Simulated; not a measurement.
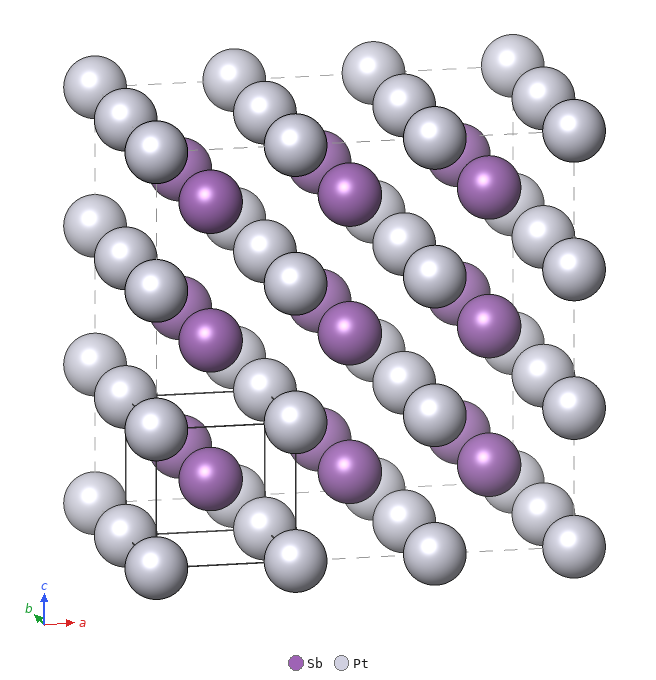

A spheres-only picture of a crystal structure, seen slightly off an axis. Shown are 3×2×3 repeats of the conventional unit cell, one of them outlined in solid lines. Cell: a = 3.392 Å, b = 3.392 Å, c = 3.392 Å, α = 90.00°, β = 90.00°, γ = 90.00°.

State composition, symmetry and coordination.

- The structure is one of SbPt.
- Symmetry: Pm-3m (No. 221), primitive cubic lattice.
- The arrangement is known as caesium chloride (CsCl, B2) type.
- Counting shared atoms by their share gives 1 Sb, 1 Pt, or 2 atoms.
- The coordination shell of Sb holds eight Pt in a cubic arrangement at about 2.9 Å. Pt sits among eight Sb in a cubic arrangement at about 2.9 Å.

It goes back to a structure as deposited in the Crystallography Open Database, with elements exchanged, so it need not be a known form of the compound. The geometry comes from a coarse first relaxation with DFT r2SCAN, scalar-relativistic, plane waves, PAW.

Timing: the r2SCAN cell relaxation behind this (2 atoms in its input) took 14 s (wall time) on one thread (processor not recorded). The program was a development build.
